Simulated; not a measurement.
Ta2N

Input

```
crystal:
  lattice:
    - [5.1061746481, 0.0, 0.0]
    - [-2.5530873241, 4.4220769614, 0.0]
    - [0.0, 0.0, 4.7652243437]
  atoms:
    - { symbol: Ta, position: [0.6668041018, 0.6668041018, 0.7527922856] }
    - { symbol: Ta, position: [0.0, 0.3331958982, 0.7527922856] }
    - { symbol: Ta, position: [0.3331958982, 0.0, 0.7527922856] }
    - { symbol: Ta, position: [0.3331958982, 0.3331958982, 0.2472077144] }
    - { symbol: Ta, position: [0.0, 0.6668041018, 0.2472077144] }
    - { symbol: Ta, position: [0.6668041018, 0.0, 0.2472077144] }
    - { symbol: "N", position: [0.6666666667, 0.3333333333, 0.5] }
    - { symbol: "N", position: [0.3333333333, 0.6666666667, 0.5] }
    - { symbol: "N", position: [0.0, 0.0, 0.0] }
basis:
  ecutwfc: 420
kpoints:
  mp_grid: { grid: [12, 12, 8] }
hamiltonian:
  xc: pbesol
scf:
  occupations: { method: gaussian, width: 0.15 }
output:
  forces: true
  stress: true
  eigenvalues: true
  write_density: true
  write_potential: true
  elf: true
  volumetric_format: npy
```

Command:

```sh
dft run input.yaml --threads 2 --pin off --max-ram 5120MiB --backend cpu --events-out ev --progress --plain --runs-dir out
```

Below, planes, directions and counts refer to the conventional cell (a = 5.11 Å, b = 5.11 Å, c = 4.77 Å, α = 90.00°, β = 90.00°, γ = 120.00°).

Space group P-31m; a structure from a database of computed crystals, not necessarily the ambient phase; changed on purpose from its base cell (strain -0.030 along x and y, -0.030 along z, atoms carried along); computed pressure about 34 GPa in this cell; computed without spin polarisation.

All numbers below come from an electronic-structure code, DFT PBEsol, scalar-relativistic, plane waves, PAW.

Q: Predict the valence pseudo-density and electron localisation function between the atoms.

A: Ta–N (2.07 Å): ρ at the midpoint is about 0.75 e/Å³; the ELF peaks at about 0.80 in the valence shell of N, 0.6 Å from its nucleus, and drops to about 0.20 between the two atoms (no localised pair shows between them).
Ta–Ta (2.91 Å): ρ is about 0.32 e/Å³ halfway; the ELF is about 0.35 at the midpoint.
Ta–Ta (2.95 Å): ρ at the midpoint is about 0.27 e/Å³; the ELF is about 0.15 at the midpoint; no localised pair shows between them.

Q: Metal or insulator at this level of theory?

A: It has no gap at the Fermi level in this calculation; for some compounds with open d or f shells that is a failure of the functional, or of the magnetic order tried, and not a property.

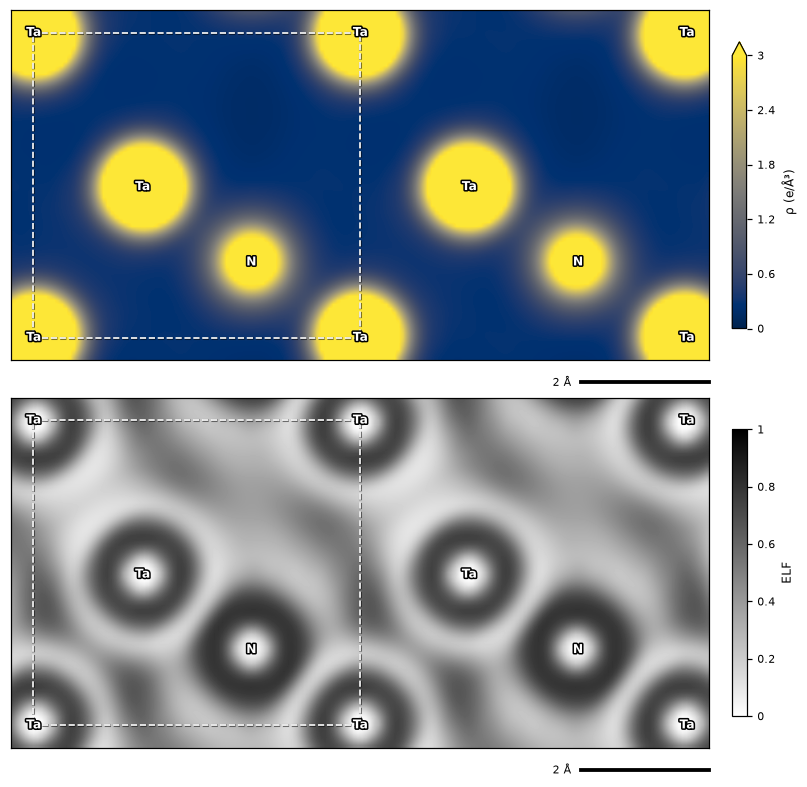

Computed valence pseudo-density and electron localisation function on the (100) plane of the conventional cell, in this order. 

The density is the valence pseudo-density of a PAW calculation; it isn't the true density close to the nuclei.

Run time: the PBEsol single point behind this (9 atoms in its input) took 22 s on 2 threads of AMD EPYC 7R32 (Zen 2), with a peak memory of 0.8 GiB. The host was shared, and the program was a development build.
